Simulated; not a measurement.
V3Sn. A set of calculations on one system.

Space group Pm-3n; the calculation finds a residual pressure of about −7 GPa at this fixed cell; spin-polarised. Net moment 0.4 μB in the 8-atom cell of the calculation; other magnetic orders weren't tried.

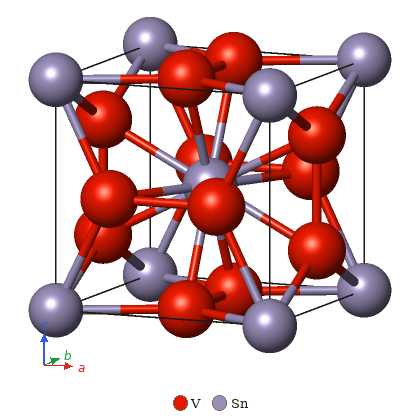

The conventional cell.

Input file:

```
crystal:
  lattice:
    - [4.975, 0.0, 0.0]
    - [0.0, 4.975, 0.0]
    - [0.0, 0.0, 4.975]
  atoms:
    - { symbol: V, position: [0.25, 0.0, 0.5], spin: 2.0 }
    - { symbol: V, position: [0.5, 0.75, 0.0], spin: 2.0 }
    - { symbol: V, position: [0.75, 0.0, 0.5], spin: 2.0 }
    - { symbol: V, position: [0.5, 0.25, 0.0], spin: 2.0 }
    - { symbol: V, position: [0.0, 0.5, 0.75], spin: 2.0 }
    - { symbol: V, position: [0.0, 0.5, 0.25], spin: 2.0 }
    - { symbol: Sn, position: [0.0, 0.0, 0.0] }
    - { symbol: Sn, position: [0.5, 0.5, 0.5] }
magnetization:
  spin_polarized: true
basis:
  ecutwfc: 420
  fft_grid_basis: typed
kpoints:
  mp_grid: { grid: [8, 8, 8] }
hamiltonian:
  xc: pbesol
scf:
  occupations: { method: gaussian, width: 0.05 }
output:
  forces: true
  stress: true
  eigenvalues: true
  bader: true
  write_density: true
  volumetric_format: npy
  populations: true
  elf: true
```

Launched as:

```sh
dft run input.yaml --threads 2 --pin off --max-ram 4096MiB --backend cpu --events-out ev --progress --plain --runs-dir out
```

The picture shows the conventional cell (a = 4.97 Å, b = 4.97 Å, c = 4.97 Å, α = 90.00°, β = 90.00°, γ = 90.00°).

Computed with DFT PBEsol, scalar-relativistic, plane waves, PAW.

Core electrons are frozen (PAW), so the maps are meaningful between the atoms, not at the nuclei.

## 1. Bonding charge

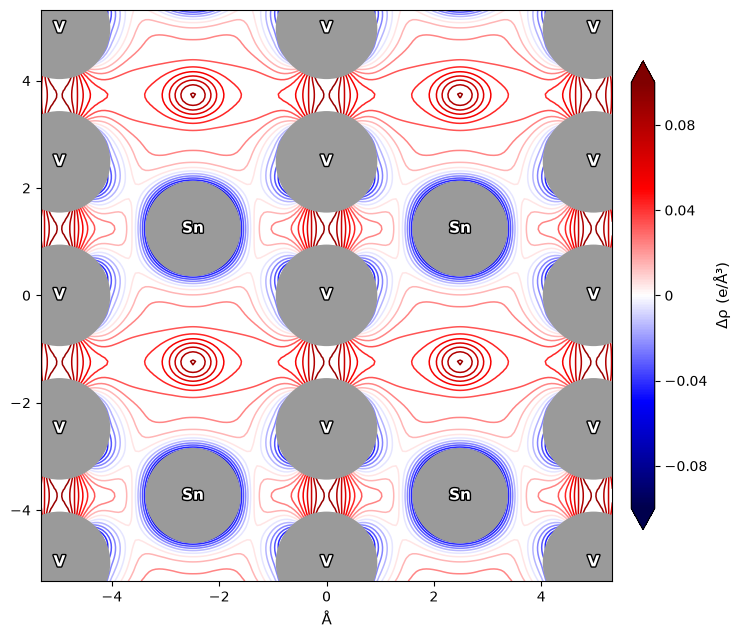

*Density of the crystal less the sum of free-atom densities: a map on the (001) plane of the conventional cell, with grey discs over the atomic cores. Cores are masked to 0.9 Å (V) and 0.9 Å (Sn).*

**Read the map: where is density gained and where lost?**

V–V (2.49 Å): Δρ is +0.09 e/Å³ at the midpoint.
- Sn–V (2.78 Å): Δρ is about zero at the midpoint.
- Over the whole cell, outside the masked cores, the largest gain, 0.1 e/Å³, lies 1.1 Å from a vanadium nucleus, and the largest loss lies at the edge of the masked core of Sn.
- The rearranged charge, half the integral of |Δρ|, is about 0.20 e an atom.
- Bader charges: V +0.34 and Sn −1.03 e. Among metals such charges hang on how the charge between the atoms is shared out.

## 2. States by energy

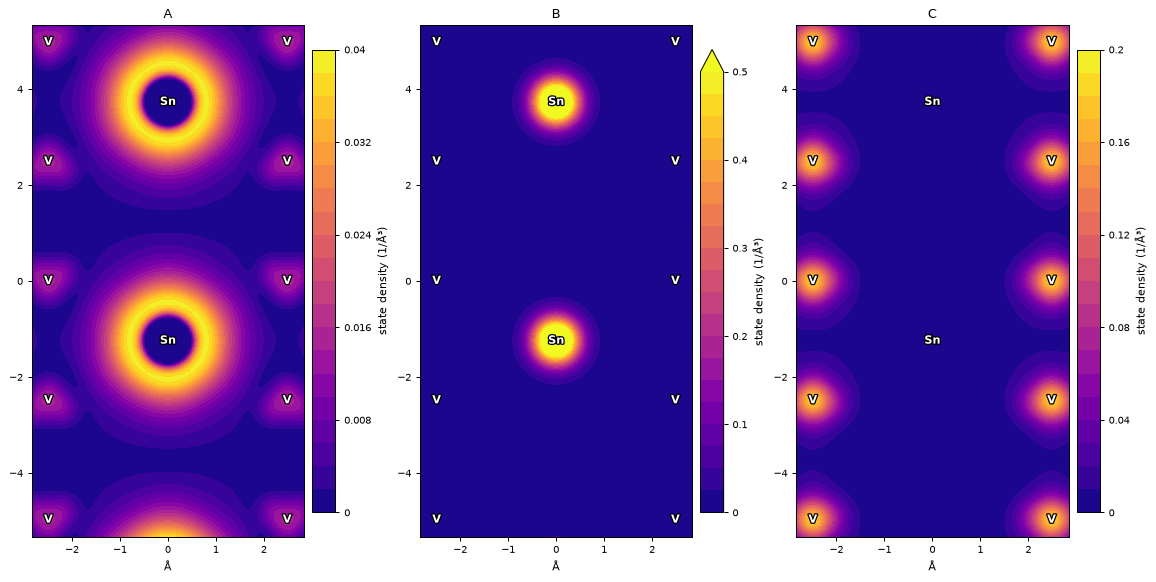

V3Sn: densities of the states in three energy windows, on the (010) plane of the conventional cell.

**The windows, about the Fermi level, are −20.68 to −20.57 eV, −9.8 to −7.5 eV and 0.0 to +1.2 eV. Which panel shows which?**

Panel A: −9.8 to −7.5 eV, a separate group of bands, mainly Sn 5s (60 %), V 4s (25 %) and V 3d (10 %).
Panel B: −20.68 to −20.57 eV, a separate group of bands (semicore or deep states), mainly Sn 4d (over 95 %).
Panel C: 0.0 to +1.2 eV, the empty states just over the Fermi level, mainly V 3d (over 95 %).
The characters are Löwdin shares on a minimal set of atomic orbitals.

## 3. Taking out a sublattice

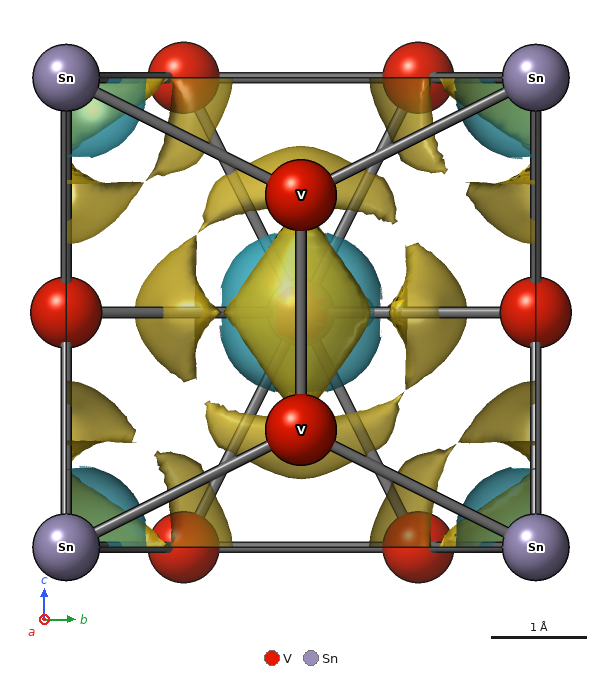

Density of the crystal less the densities of its Sn sublattice and of the rest (V), each computed alone with the atoms in place (the rest with spin, the Sn sublattice without): yellow surfaces at +0.03 and cyan ones at −0.03 e/Å³, in the conventional cell seen along the a axis (the regions close to the nuclei are left out). Cores are masked to 0.9 Å (V) and 0.9 Å (Sn).

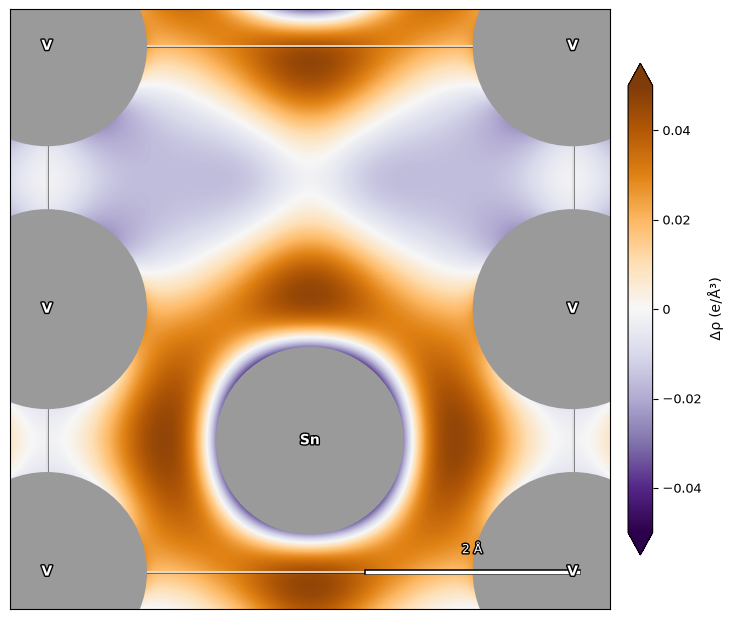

Second picture: a map on the (001) plane of the conventional cell, with grey discs over the atomic cores.

**How does charge move when the Sn sublattice is put in?**

Over the whole cell, outside the masked cores, the largest gain, 0.05 e/Å³, lies 1.4 Å from a tin nucleus and 1.6 Å from a vanadium one, and the largest loss lies at the edge of the masked core of Sn.
About 0.6 e is rearranged for each Sn atom.
By Bader's partition Sn carries −1.03 e, so it takes electrons from the rest. Among metals such charges hang on how the charge between the atoms is shared out.

**What is E(crystal) − E(Sn sublattice) − E(rest) for each Sn atom?**

E(crystal) − E(Sn sublattice) − E(rest) is −6.3 eV for each Sn atom (negative: bound). The references are the frozen sublattices, not the elements, so this isn't a formation energy. A moment in a sublattice run without spin would make it less negative.

Run times: 62 s (base cell), 27 s (state densities), 89 s (the rest) and 7.3 s (sublattice Sn), on 2 threads of Arm Neoverse V1, on a shared host.
